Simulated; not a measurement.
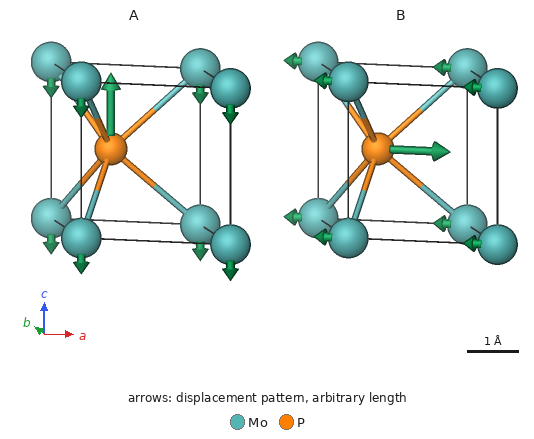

Modes of a crystal of MoP relaxed at 12 GPa, space group P-6m2 (No. 187), at the zone centre (one member of each degenerate set). The green arrows are the displacements of the atoms (eigenvector over the root of the mass), of arbitrary overall length and sign. Style: ball-and-stick. Shown: the cell of the calculation, slightly off an axis.

Method: DFT PBEsol, scalar-relativistic, plane waves, PAW.

The frequencies depend somewhat on the k-mesh and the smearing.

Which are infrared-active and which Raman-active?

A is A₂″, infrared-active by symmetry (444 cm⁻¹). B is E′, infrared- and Raman-active by symmetry (436 cm⁻¹). In a metal the free carriers screen the infrared response.

Cost: the PBEsol phonon run behind this needed 1.8 min of wall time on one thread of AMD EPYC 7R43 (Zen 3), with a peak memory of 1.1 GiB. The host was shared, and the program was a development build.
